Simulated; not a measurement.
System: antifluorite-type Rb$_{2}$O, space group Fm-3m, 3 atoms in the primitive cell, relaxed with r2SCAN; cubic a = 6.749 Å. Starting point: PBE, built-in PAW set, no spin polarisation, no spin-orbit coupling, 4×4×4 k mesh, 420 eV cutoff, fixed occupations. Many-body step: G0W0 with empty bands 229, screening cutoff 120 eV and frequency treatment contour deformation.

In PBE the smallest gap over these k points is 1.49 eV, with direct gaps of 2.15 eV at Γ, 2.71 eV at X and 3.09 eV at W.

Q: What does G0W0 give?

A: Over the k points that were corrected, the smallest gap goes from 1.49 eV in PBE (X to Γ) to 2.42 eV in G0W0 (X to Γ), a change of +0.93 eV (+63 %). Counted from the valence top, the lowest empty level moves by +0.93 eV at Γ, +1.01 eV at X and +0.94 eV at W; over the 8 points that were corrected the shifts run from +0.93 to +1.05 eV: a spread of 0.12 eV on a mean of 1.00 eV, so one scissor shift describes this level well. The quasiparticle weight (renormalisation factor) lies between 0.67 and 0.82 for the top filled and first empty levels.

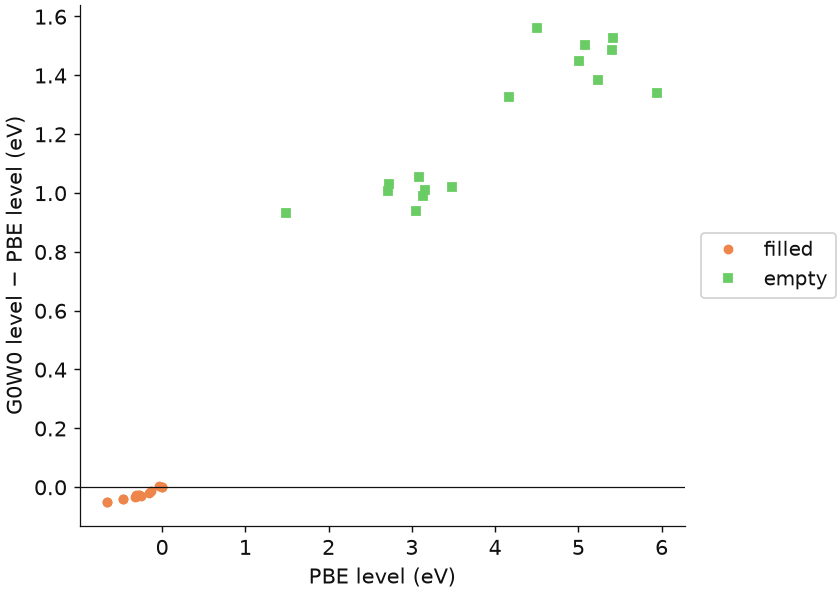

Change of each level from PBE to G0W0 against its PBE energy, both sets counted from their own valence top.

```
k point  PBE direct gap (eV)  G0W0 direct gap (eV)
      Γ                 2.15                  3.13
      X                 2.71                  3.72
      W                 3.09                  4.03
```

The k mesh is thin for GW. Bands, cutoffs and mesh are finite, so these values aren't at the basis limit.

Run time: the run behind this (3 atoms in its input) took 35 s of wall time on 2 threads (processor not recorded). The command was `dft run input.yaml --threads 2 --pin off --max-ram 2211MiB --backend cpu --events-out ev --progress --plain --runs-dir out`. The program was a development build.
